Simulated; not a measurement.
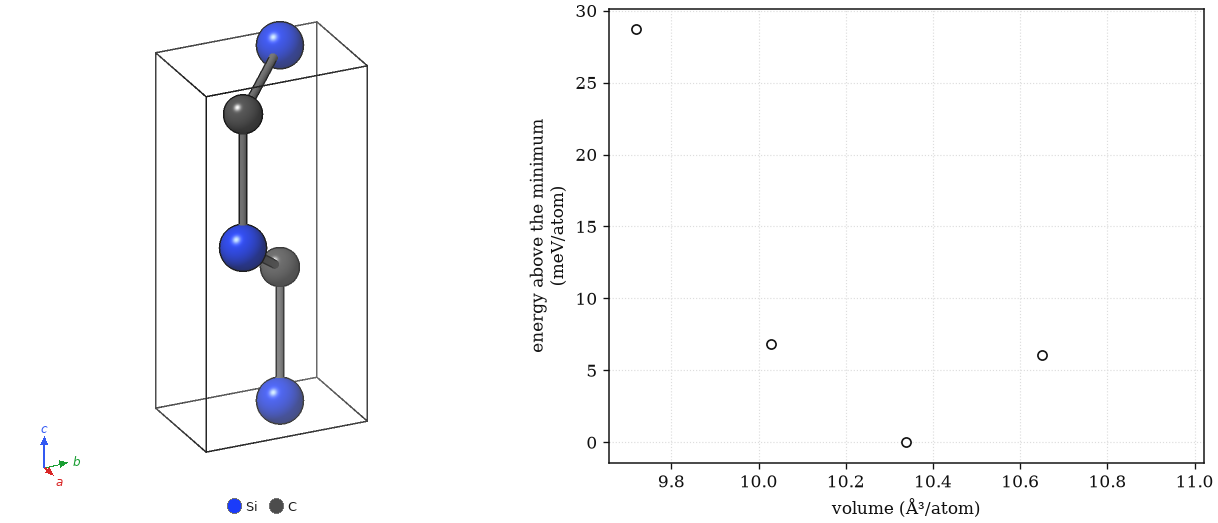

Plotted: energy above the minimum against volume for SiC, space group P6_3mc (No. 186). The conventional cell is drawn beside the plot.

Cell as given: a = 3.076 Å, b = 3.076 Å, c = 5.048 Å, α = 90.00°, β = 90.00°, γ = 120.00°; 4 atoms.

How it was computed, with an electronic-structure code: third-order Birch-Murnaghan fit to density functional energies at scaled volumes of the given relaxed cell, shape and atoms relaxed at each volume; energies count from the fitted minimum; plane waves with PAW datasets, Γ-centred k mesh. Level: PBEsol, no spin polarisation.

wave cutoff 420 eV; k mesh 12×12×6; occupations Gaussian; smearing width 0.02 eV.

The point at volume 10.959 Å³/atom is left out of the plot. What does the calculation give there?

```tsv
volume (Å³/atom)	energy above the minimum (meV/atom)
10.959	23.4
```

Time and hardware: 5 of the runs behind this (inputs of 4 atoms) took 4.7 to 16 s of wall time each (median 14 s), on 1 to 4 threads of Arm Neoverse V1. The hosts were shared, and the program was a development build.
